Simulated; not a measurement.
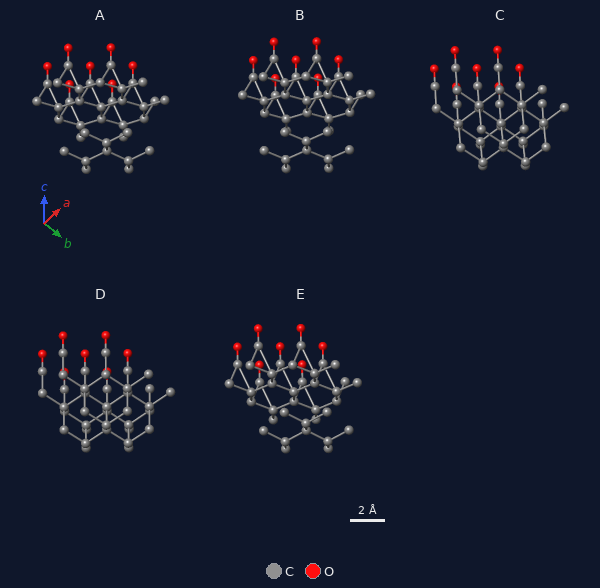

5 geometries from one constrained relaxation of a slab of composition C₉O (cut from the Fd-3m phase), in shuffled order. A ball-and-stick model of the atoms within 4.2 Å of the atom that moves most (axes of the 3 × 3 repeat of the cell, outlined in the plane, without the vacuum), seen from a free direction.

Case: CO put at a bridge C-C site. The slab is the (1 1 1) face of C with CO on it. 4 atoms are held fixed.

Level of theory: DFT PBEsol, scalar-relativistic, plane waves, PAW. Settings: plane-wave cutoff 420 eV; k-point mesh 12 × 12 × 1; occupations gaussian; smearing width 0.05 eV; no spin polarisation; dipole correction; atoms relaxed in a fixed cell; force threshold 0.03 eV/Å; at most 70 steps.

### Put them in the order of the run, from the start to the converged end.

B, A, E, C, D. They are steps 0, 5, 9, 13, 17, at +3.544 eV per cell of the calculation, +3.428 eV per cell of the calculation, +3.148 eV per cell of the calculation, +0.595 eV per cell of the calculation relative to the last. A C atom moves most: 1.84 Å along the normal (−c). By element the largest moves are C 1.84 Å, O 1.41 Å. The lattice vectors keep their values. Some distances before and after: C–C 3.351 → 1.542 Å, C–C 1.579 → 2.482 Å, C–C 1.577 → 1.470 Å, C–C 1.451 → 1.548 Å. New near contacts form, among them: C–C (3.35 → 1.54 Å). Among the angles between lasting bonds that change: C–C–C 62.7° → 110.6°, C–C–O 152.6° → 179.9°, C–C–C 120.0° → 108.5°. Over 17 geometry steps the energy falls by 3.544 eV per cell of the calculation. Largest force component left free by the constraints: 4.1 eV/Å at the start, 0.01 eV/Å at the end.

Limits of the set-up: the periodic images lie only 2.5 Å apart, so the values are limited by the cell's size.

The PBEsol relaxation behind this (10 atoms in its input) took 3.8 min of wall time on 2 threads of Intel Xeon Platinum 8259CL (Skylake/Cascade Lake), with a peak memory of 0.62 GiB. Command: `dft run input.yaml --threads 2 --pin off --max-ram 5120MiB --backend cpu --events-out ev --progress --plain --runs-dir out`. The host was shared with other jobs. The program was a development build.
